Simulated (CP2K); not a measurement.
**A series of single points on CuCl₂**

System: CuCl₂ (3 atoms in the cell).
Method: Kohn-Sham DFT of a periodic cell, PBEsol, GTH-PBE with UZH-TZVP basis, no spin polarisation (CP2K 2026.2).

The 6 runs differ only in the geometry, by an even scaling of the cell at fixed fractional positions. The structure derives from a Materials Project entry.

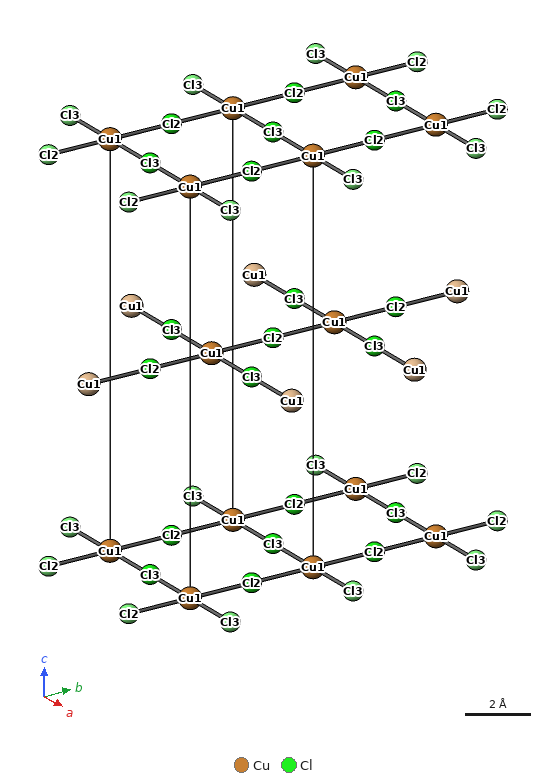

Figure 1. The structure of run 4 (ball-and-stick view of the cell 2 times as large as that of the calculation, set on its symmetry axes, repeated 1 × 2 × 1, seen at an oblique angle; neighbours outside the cell are drawn fainter; atoms are numbered from 1 in the order of the input). An atom can appear more than once, as a periodic image.

## Input of run 4
```
&GLOBAL
  PROJECT cucl2_eos
  RUN_TYPE ENERGY_FORCE
  PRINT_LEVEL LOW
&END GLOBAL
&FORCE_EVAL
  METHOD QS
  STRESS_TENSOR ANALYTICAL
  &DFT
    BASIS_SET_FILE_NAME BASIS_MOLOPT_UZH
    POTENTIAL_FILE_NAME POTENTIAL_UZH
    WFN_RESTART_FILE_NAME previous-RESTART.kp
    &MGRID
      CUTOFF 450
      REL_CUTOFF 60
      NGRIDS 5
    &END MGRID
    &QS
      METHOD GPW
      EPS_DEFAULT 1.0E-10
    &END QS
    &KPOINTS
      SCHEME MONKHORST-PACK 8 8 8
      GAMMA_CENTERED T
      SYMMETRY T
      SYMMETRY_BACKEND SPGLIB
    &END KPOINTS
    &SCF
      SCF_GUESS RESTART
      EPS_SCF 1.0E-6
      MAX_SCF 100
      ADDED_MOS 15
      CHOLESKY OFF
      EPS_EIGVAL 1.0E-7
      &DIAGONALIZATION ON
        ALGORITHM STANDARD
      &END DIAGONALIZATION
      &MIXING ON
        METHOD BROYDEN_MIXING
        ALPHA 0.4
        BETA 1.5
        NBUFFER 8
      &END MIXING
      &SMEAR ON
        METHOD FERMI_DIRAC
        ELECTRONIC_TEMPERATURE 580.23
      &END SMEAR
    &END SCF
    &XC
      &XC_FUNCTIONAL
        &GGA_X_PBE_SOL
        &END GGA_X_PBE_SOL
        &GGA_C_PBE_SOL
        &END GGA_C_PBE_SOL
      &END XC_FUNCTIONAL
    &END XC
    &PRINT
      &KPOINTS ON
      &END KPOINTS
      &MULLIKEN ON
      &END MULLIKEN
      &MO ON
        ENERGIES T
        OCCUPATION_NUMBERS T
        &EACH
          QS_SCF 0
        &END EACH
        ADD_LAST NUMERIC
      &END MO
    &END PRINT
  &END DFT
  &SUBSYS
    &CELL
      ABC 7.6149559165 7.6149559166 7.6149559165
      ALPHA_BETA_GAMMA 145.3165233648 145.3165233650 49.8630824891
      PERIODIC XYZ
    &END CELL
    &COORD
      Cu  0.0000000000 0.0000000000 0.0000000000
      Cl  -0.6765576891 1.4554202768 1.6049855104
      Cl  0.6765576890 -1.4554202767 1.6049855104
    &END COORD
    &KIND Cu
      BASIS_SET TZVP-MOLOPT-PBE-GTH-q11
      POTENTIAL GTH-PBE-q11
    &END KIND
    &KIND Cl
      BASIS_SET TZVP-MOLOPT-PBE-GTH-q7
      POTENTIAL GTH-PBE-q7
    &END KIND
    &PRINT
      &ATOMIC_COORDINATES ON
      &END ATOMIC_COORDINATES
      &CELL ON
      &END CELL
      &SYMMETRY ON
      &END SYMMETRY
    &END PRINT
  &END SUBSYS
  &PRINT
    &FORCES ON
    &END FORCES
    &STRESS_TENSOR ON
    &END STRESS_TENSOR
  &END PRINT
&END FORCE_EVAL
```

Command:
```bash
OMP_NUM_THREADS=1 cp2k.psmp -i cucl2_eos.inp -o cucl2_eos.out
```

Lattice vectors (Å) and fractional positions of run 4:
```
   7.614956    0.000000    0.000000
   4.908725    5.821681    0.000000
  -6.261841   -2.910841    3.209971
Cu  0.000000  0.000000  0.000000
Cl  0.000000  0.500000  0.500000
Cl  0.500000  0.000000  0.500000
```

Run 2 has the same physical settings and fractional positions; its lattice vectors (Å) are:
```
   7.462616    0.000000    0.000000
   4.810524    5.705216    0.000000
  -6.136570   -2.852608    3.145754
```

## Results, with one run withheld

```tsv
run	volume per atom (Å³)	free energy per atom, from the lowest run given (meV)	pressure (GPa)
1	43.714	5.57	1.07
2	44.644	?	?
3	45.574	0.00	−0.06
4	47.435	7.17	−0.98
5	48.365	13.95	−1.35
6	49.295	22.76	−1.68
```

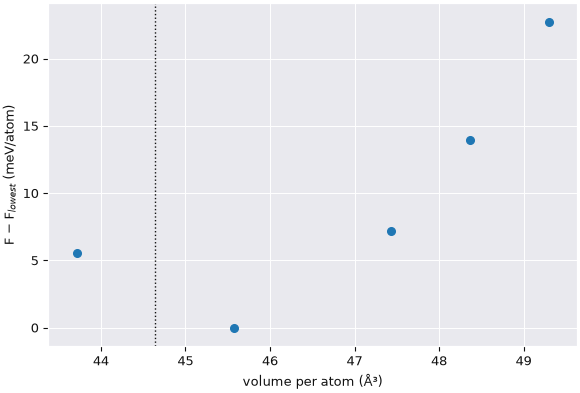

Figure 2. Free energy per atom of the runs given; the dotted line marks run 2.

What should run 2 give?

A cubic polynomial in V^(−2/3) (the Birch–Murnaghan form), fitted to the 5 runs given, misses them by at most 0.09 meV per atom. With x = V^(−2/3) − 0.07700 Å⁻², it reads F = 3.544 − 4327.2 x + 1.2379e+06 x² + 3.5277e+07 x³ (meV per atom). At run 2 it gives 0.92 meV per atom, and the run itself gives 1.14. The slope of the fit gives a pressure −dF/dV of 0.46 GPa there, and the run prints 0.47 GPa. The fit has its minimum at 45.351 Å³ per atom, where V d²F/dV² gives 27.4 GPa. Cell shape and fractional positions are held, so this is the stiffness under even scaling; the relaxed bulk modulus wasn't computed and can be far lower in a crystal of layers, chains or molecules like this one.

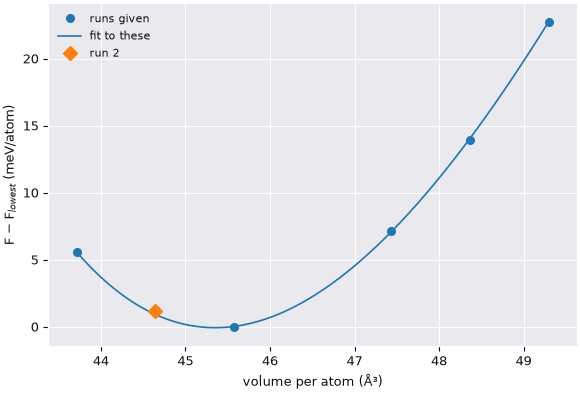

Figure 3. The fit and the withheld run.

## Some lines of the output (run 2)
```
[...]
 CELL| Volume [angstrom^3]:                                           133.933118
 CELL_REF| Volume [angstrom^3]:                                       133.933118
                        Smear method:                                FERMI_DIRAC
  Step     Update method      Time    Convergence         Total energy    Change
  Fermi energy:                                                -0.10894615420213
  Total energy:                                               -77.55231371504689
  Total energy (extrapolated to T->0):                        -77.55202891862756
 MO| E(Fermi):           -0.108946 a.u.         -2.964576 eV
```

Notes: The run has no spin polarisation, so a magnetic state may lie lower.

Cost: 6 timed runs behind this (PBEsol single point; inputs of 3 atoms) took 50 to 75 s of wall time each (median 67 s), on one thread of Arm Neoverse V2. The hosts were shared, so the times are rough.
